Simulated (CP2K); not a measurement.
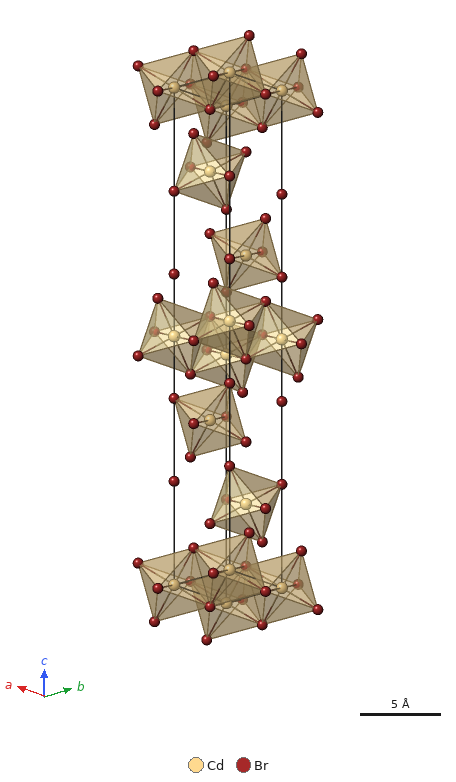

Fig. 1: The structure (polyhedral view of the cell 3 times as large as that of the calculation, set on its symmetry axes, seen at an oblique angle; polyhedra are completed across the faces of the cell). An atom can appear more than once, as a periodic image.

CdBr$_{2}$: single-point calculation

System: CdBr$_{2}$ (R-3m, 6 atoms in the cell).
Method: DFT, PBE, Gaussian and plane waves, basis SZV-MOLOPT-SR-GTH, GTH potentials (CP2K 2026.2).

The structure derives from a Materials Project entry. The geometry comes from this level: r2scan-rvv10 (a point of a series of volumes). It belongs to a series of runs on one base structure; here: volume -6%.

Output:
```
kifzr4

 CP2K| version string:                                       CP2K version 2026.2
 CP2K|            -lib tblite libvori libbqb
 CP2K| Input file name                                                   run.inp

 GLOBAL| Force Environment number                                              1
 GLOBAL| Cholesky decomposition library                                ScaLAPACK
 GLOBAL| Direct generalized diagonalization requested                          F
 GLOBAL| Matrix multiplication library                                 ScaLAPACK

 GENERATE|  Preliminary Number of Bonds generated:                             0
 GENERATE|  Achieved consistency in connectivity generation.

 *******************************************************************************
 *******************************************************************************
 **                                                                           **
 **     #####                         ##              ##                      **
 **    ##   ##            ##          ##              ##                      **
 **   ##     ##                       ##            ######                    **
 **   ##     ##  ##   ##  ##   #####  ##  ##   ####   ##    #####    #####    **
 **   ##     ##  ##   ##  ##  ##      ## ##   ##      ##   ##   ##  ##   ##   **
 **   ##  ## ##  ##   ##  ##  ##      ####     ###    ##   ######   ######    **
 **    ##  ###   ##   ##  ##  ##      ## ##      ##   ##   ##       ##        **
 **     #######   #####   ##   #####  ##  ##  ####    ##    #####   ##        **
 **           ##                                                    ##        **
 **                                                                           **
 **                                                ... make the atoms dance   **
 **                                                                           **
 **                      J. Chem. Phys. 152, 194103 (2020)                    **
 **                                                                           **
 *******************************************************************************

 *** available. The full set of unoccupied MOs will be used. Use           ***
 *** 'ADDED_MOS -1' to always use all available MOs and to get rid of this ***
 *** warning.                                                              ***

 TOTAL NUMBERS AND MAXIMUM NUMBERS

  Total number of            - Atomic kinds:                                   2
                             - Atoms:                                          6
                             - Shell sets:                                     6
                             - Shells:                                        14
                             - Primitive Cartesian functions:                 26
                             - Cartesian basis functions:                     36
                             - Spherical basis functions:                     34

  Maximum angular momentum of- Orbital basis functions:                        2
                             - Local part of the GTH pseudopotential:          0
                             - Non-local part of the GTH pseudopotential:      4

 SCF PARAMETERS         Density guess:                                    ATOMIC
                        --------------------------------------------------------
                        max_scf:                                              80
                        max_scf_history:                                       0
                        max_diis:                                              4
                        --------------------------------------------------------
                        eps_scf:                                        1.00E-06
                        eps_scf_history:                                0.00E+00
                        eps_diis:                                       1.00E-01
                        eps_eigval:                                     1.00E-05
                        --------------------------------------------------------
                        level_shift [a.u.]:                             0.000000
                        added MOs                                         8    0
                        --------------------------------------------------------
                        Mixing method:                            BROYDEN_MIXING
                                                charge density mixing in g-space
                        --------------------------------------------------------
                        Smear method:                                FERMI_DIRAC
                        Electronic temperature [K]:                        232.0
                        Electronic temperature [a.u.]:                  7.35E-04
                        Accuracy threshold:                             1.00E-10
                        --------------------------------------------------------
                        No outer SCF

 Extrapolation method: initial_guess

 Number of electrons:                                                         52
 Number of occupied orbitals:                                                 26
 Number of molecular orbitals:                                                34

 Number of orbital functions:                                                 34
 Number of independent orbital functions:                                     34

 SCF WAVEFUNCTION OPTIMIZATION

  ------------------------------------------------------------------------------
     1 NoMix/Diag. 0.30E+00    2.6     1.66362656      -146.1588141957 -1.46E+02
     2 Broy./Diag. 0.30E+00    3.7     0.07019129      -145.3174310750  8.41E-01
     3 Broy./Diag. 0.30E+00    3.8     0.12262258      -145.8352391468 -5.18E-01
     4 Broy./Diag. 0.30E+00    4.0     0.00498105      -146.0006075639 -1.65E-01
     5 Broy./Diag. 0.30E+00    3.9     0.00752148      -145.9113021059  8.93E-02
     6 Broy./Diag. 0.30E+00    3.8     0.00063642      -145.9005265753  1.08E-02
     7 Broy./Diag. 0.30E+00    3.7     0.00119825      -145.8913719855  9.15E-03
     8 Broy./Diag. 0.30E+00    3.8     0.00001209      -145.8936618627 -2.29E-03
     9 Broy./Diag. 0.30E+00    3.7     0.00001347      -145.8944001962 -7.38E-04
    10 Broy./Diag. 0.30E+00    3.6     0.00000110      -145.8944036074 -3.41E-06
    11 Broy./Diag. 0.30E+00    3.7     0.00000404      -145.8944201216 -1.65E-05
    12 Broy./Diag. 0.30E+00    3.9     0.00000324      -145.8944342935 -1.42E-05
    13 Broy./Diag. 0.30E+00    3.7     0.00000168      -145.8944434473 -9.15E-06
    14 Broy./Diag. 0.30E+00    3.7     0.00000147      -145.8944394207  4.03E-06
    15 Broy./Diag. 0.30E+00    3.7     0.00000045      -145.8944299858  9.43E-06

  *** SCF run converged in    15 steps ***

  Electronic density on regular grids:        -51.9999999697        0.0000000303
  Core density on regular grids:               51.9999999927       -0.0000000073
  Total charge density on r-space grids:        0.0000000230
  Total charge density g-space grids:           0.0000000230

  Overlap energy of the core charge distribution:               0.00000000084443
  Self energy of the core charge distribution:               -258.29624934059098
  Core Hamiltonian energy:                                     74.41803164826452
  Hartree energy:                                              61.99416397495970
  Exchange-correlation energy:                                -24.01037626927722
  Electronic entropic energy:                                  -0.00000000000000
  Fermi energy:                                                 0.13647364438181

  Total energy:                                              -145.89442998579960
  Total energy (extrapolated to T->0):                       -145.89442998579960

 ENERGY| Total FORCE_EVAL ( QS ) energy [hartree]           -145.894429424516858

 FORCES| Atomic forces [hartree/bohr]
 FORCES|   Atom     x               y               z               |f|
 FORCES|      1 -7.48417206E-08 -3.71761513E-09  7.07007099E-08   1.03022785E-07
 FORCES|      2 -4.31887207E-08 -5.95815761E-09 -7.42715137E-08   8.61221399E-08
 FORCES|      3  2.22858789E-02  3.52123445E-03  2.06482745E-03   2.26566327E-02
 FORCES|      4 -2.22857888E-02 -3.52122860E-03 -2.06476176E-03   2.26565372E-02
 FORCES|      5 -2.22442985E-02 -3.51466732E-03 -2.06298679E-03   2.26145444E-02
 FORCES|      6  2.22443266E-02  3.51467116E-03  2.06292469E-03   2.26145669E-02
 FORCES| Sum     6.33476917E-11  1.07824860E-11  5.96338994E-12
 FORCES| Total atomic force                                       6.45349058E-11

 STRESS| Analytical stress tensor [bar]
 STRESS|                        x                   y                   z
 STRESS|      x        9.73816112961E+04  -3.22575585656E+03  -1.89720299782E+03
 STRESS|      y       -3.22575585656E+03   1.17332249393E+05  -2.99117354099E+02
 STRESS|      z       -1.89720299782E+03  -2.99117354099E+02   1.17673756110E+05
 STRESS| 1/3 Trace                                             1.10795872266E+05
 STRESS| Determinant                                           1.34288159789E+15

 STRESS| Eigenvectors and eigenvalues of the analytical stress tensor [bar]
 STRESS|                        1                   2                   3
 STRESS| Eigenvalues   9.66971590018E+04   1.17840846156E+05   1.17849611641E+05
 STRESS|      x           0.983682826436     -0.155643865325     -0.090239039012
 STRESS|      y           0.155094742769      0.987812621903     -0.013108957833
 STRESS|      z           0.091179590592     -0.001100543851      0.995833857158
```

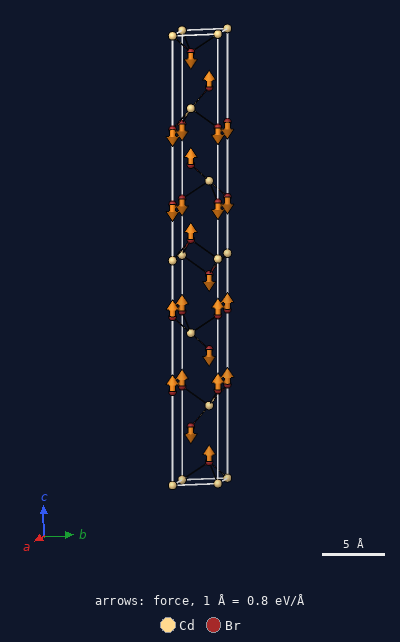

Fig. 2: Forces on the atoms as orange arrows (ball-and-stick view of the cell 3 times as large as that of the calculation, set on its symmetry axes, seen slightly off an axis). The largest act on Br3, Br4 (1.17 eV/Å); Br5, Br6 (1.16 eV/Å). Atoms are counted from 1 in the order of the input and aren't labelled in the picture. The geometry is not a stationary point of this energy.

This output came from the following input.

The input:
```
&GLOBAL
 PROJECT run
 RUN_TYPE ENERGY_FORCE
 PRINT_LEVEL LOW
&END GLOBAL
&FORCE_EVAL
 METHOD QS
 STRESS_TENSOR ANALYTICAL
 &DFT
  BASIS_SET_FILE_NAME BASIS_MOLOPT
  POTENTIAL_FILE_NAME GTH_POTENTIALS
  &QS
   EXTRAPOLATION USE_GUESS
  &END QS
  &MGRID
   CUTOFF 350
   REL_CUTOFF 50
  &END MGRID
  &XC
   &XC_FUNCTIONAL PBE
   &END XC_FUNCTIONAL
  &END XC
  &KPOINTS
   SCHEME MONKHORST-PACK 5 5 5
   SYMMETRY F
   FULL_GRID F
  &END KPOINTS
  &SCF
   ADDED_MOS 12
   EPS_SCF 1e-6
   MAX_SCF 80
   &DIAGONALIZATION
   &END DIAGONALIZATION
   &MIXING
    METHOD BROYDEN_MIXING
    ALPHA 0.3
   &END MIXING
   &SMEAR
    METHOD FERMI_DIRAC
    ELECTRONIC_TEMPERATURE [K] 232
   &END SMEAR
   &PRINT
    &ITERATION_INFO
    &END ITERATION_INFO
   &END PRINT
  &END SCF
 &END DFT
 &SUBSYS
  &CELL
   A 12.49640968 0.00000000 0.00000000
   B 11.88823776 3.85098140 0.00000000
   C 11.88823776 1.87746748 3.36231670
  &END CELL
  &COORD
   SCALED
   Cd -0.00000000 -0.00000000 -0.00000000
   Cd 0.50000000 0.50000000 0.50000000
   Br 0.20828945 0.20828945 0.20828945
   Br 0.79171055 0.79171055 0.79171055
   Br 0.62503952 0.62503952 0.62503952
   Br 0.37496048 0.37496048 0.37496048
  &END COORD
  &KIND Cd
   BASIS_SET SZV-MOLOPT-SR-GTH
   POTENTIAL GTH-PBE
  &END KIND
  &KIND Br
   BASIS_SET SZV-MOLOPT-SR-GTH
   POTENTIAL GTH-PBE
  &END KIND
 &END SUBSYS
 &PRINT
  &STRESS_TENSOR
  &END STRESS_TENSOR
  &FORCES
  &END FORCES
 &END PRINT
&END FORCE_EVAL
```

Launch command:
```bash
cp2k.psmp -i run.inp
```

Key numbers:

- outcome: converged
- space group (tolerance 0.01 Å): R-3m (166)
- free energy: −3969.9896 eV
- pressure: 11.08 GPa
- largest force (length of the vector): 1.165 eV/Å
- hardware: 2 threads of Arm Neoverse V1, 24 GiB of memory available, shared host
- wall time: 63 s (CPU time 1.9 min)
- peak memory: 1.7 GiB

The cell is under a pressure of 11.1 GPa at this level, so it is not at its volume of zero pressure.
